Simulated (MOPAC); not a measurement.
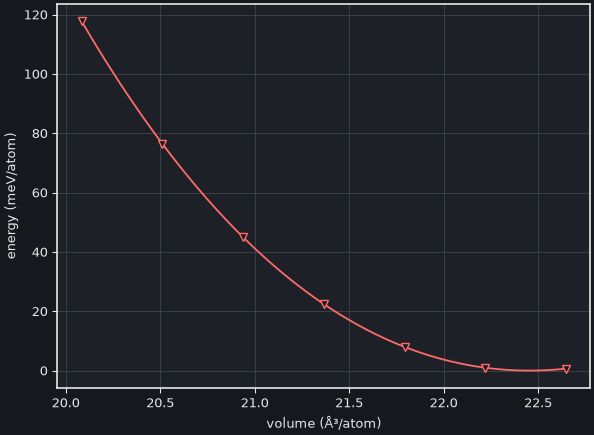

Plotted: energy against volume for BaZn₂P₂, space group I4/mmm (No. 139).

Cell as given: a = 4.019 Å, b = 4.019 Å, c = 13.228 Å, α = 90.00°, β = 90.00°, γ = 90.00°; 10 atoms.

How it was computed, with MOPAC 23.2.5: tight-binding or semiempirical theory, no spin polarisation; energies at scaled volumes of the given cell, shape and fractions fixed, counted from the fit's minimum, third-order Birch-Murnaghan fit. Level: MNDO.

- k mesh: 1×1×1
- potentials: the method's own minimal valence basis
- program settings: supercell 2,2,1, atoms in supercell 40

> Give the fitted equation-of-state parameters.

A third-order Birch–Murnaghan fit gives V0 = 22.45 Å³/atom, B0 = 126 GPa and B′ = 3.9.

Note: gamma point supercell; shape and atomic fractions are frozen while scaling, which makes layered, chain and framework solids too stiff.

The computed values:

| volume (Å³/atom) | energy (meV/atom) |
| --- | --- |
| 20.08 | 118 |
| 20.51 | 76 |
| 20.94 | 45 |
| 21.37 | 23 |
| 21.79 | 8 |
| 22.22 | 1 |
| 22.65 | 1 |

Time and hardware: the MOPAC run behind this took 23 s of wall time on one thread of Arm Neoverse V2. The host was shared, so the time is rough.
